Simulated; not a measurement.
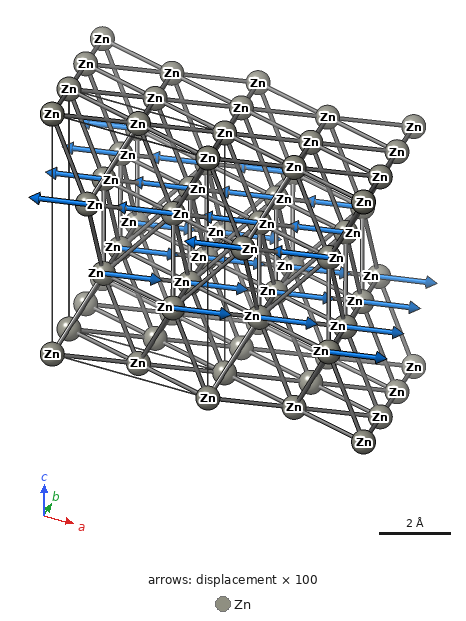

This is a relaxation of solid Zn (built on the database_12 type). The starting structure is drawn; blue arrows show the displacements (the part carried along by the change of the cell is left out), 100 times their true length.

The picture is a ball-and-stick view of the conventional cell (2 times the calculation's cell), repeated 2 × 3 × 1 with one cell outlined, seen slightly off an axis. Lengths and directions refer to the drawn axes.

Case: structure listed in a database for this formula (C2/m, No. 12).

Method: DFT PBEsol, scalar-relativistic, plane waves, PAW. Settings: plane-wave cutoff 420 eV; k-point mesh 20 × 20 × 8; occupations gaussian; smearing width 0.1 eV; no spin polarisation; cell and atoms relaxed; force threshold 0.01 eV/Å; at most 80 steps.

> Describe the change and its energy.

Over 13 accepted moves (17 points after the start) the energy falls by 2.7 meV per cell of the calculation. The largest force component goes from 0.00096 to 0.0025 eV/Å. The pressure goes from 0.01 to 0.01 GPa. The line search rejected the trial steps at points 3, 9 of the run, counted from 0. At 2 points the geometry stayed and the basis and grid were re-selected for the new cell (energy shift of 0.3 meV per cell of the calculation at most each time). The largest moves relative to the cell, 0.017 Å, are those of Zn atoms. The volume changes by +0.6 %, with a 4.621 → 4.540 Å (−1.8 %), b 2.645 → 2.629 Å (−0.6 %), c 7.092 → 7.258 Å (+2.3 %), β 103.4° → 101.7°. Some distances before and after: Zn–Zn 2.755 → 2.825 Å, Zn–Zn 2.755 → 2.797 Å, Zn–Zn 2.662 → 2.623 Å, Zn–Zn 2.645 → 2.629 Å. The space group, which depends on the tolerance, stays C2/m (No. 12).

Run time: the PBEsol cell relaxation behind this (3 atoms in its input) needed 13 min on one thread (processor not recorded). The program was a development build.
